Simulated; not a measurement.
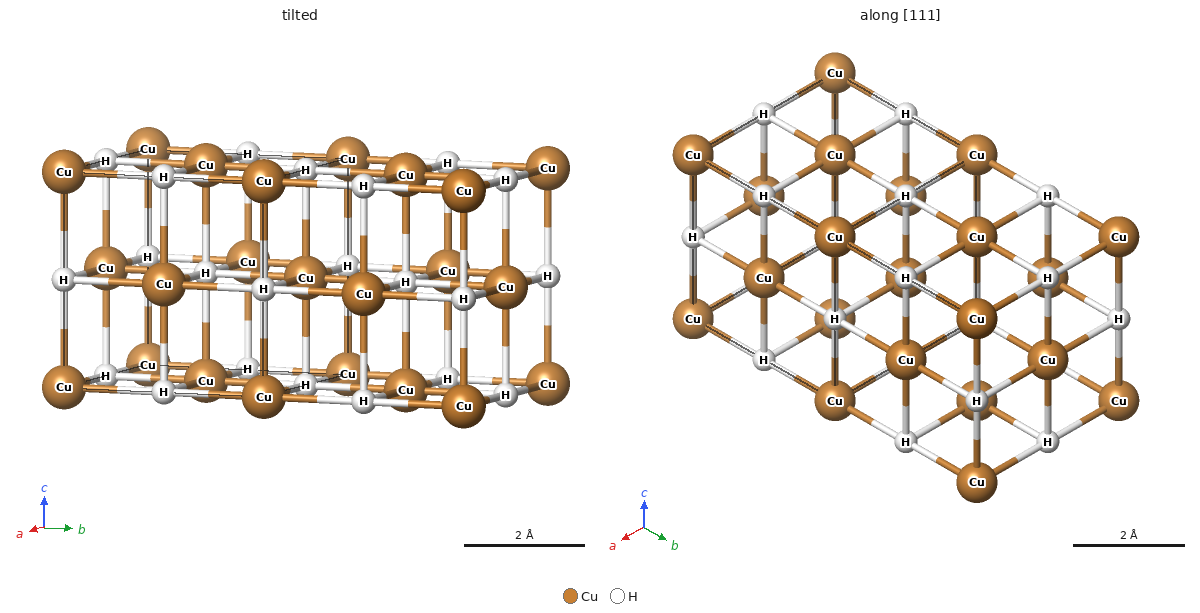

The image is a ball-and-stick drawing of a crystal, viewed slightly off an axis and along [111]. The solid frame is a single conventional unit cell within a 1×2×1 block.

The stoichiometry is CuH. Symmetry: Fm-3m (No. 225), face-centred cubic lattice. Prototype: rock salt (NaCl type). Content of the cell: 4 Cu, 4 H (Z = 4). Cu is linked to six H in an octahedral arrangement at about 1.8 Å. About every H there are six Cu in an octahedral arrangement at about 1.8 Å. Some metal-metal contacts may not be counted. The bonds build a three-dimensional framework.

The cell started as a structure based on an entry of the Crystallography Open Database. Earlier steps of the study may have refined or changed the cell and positions. It was run through an electronic-structure code as a DFT input.

At this level of theory the cell isn't at rest (compressed, at 45 GPa), so its distances can differ from those at equilibrium, the more so the softer the solid.

Cost: the PBE single point behind this (2 atoms in its input) took 0.37 s of wall time on 2 threads of Arm Neoverse V2, with a peak memory of 0.25 GiB. The host was shared, and the program was a development build.
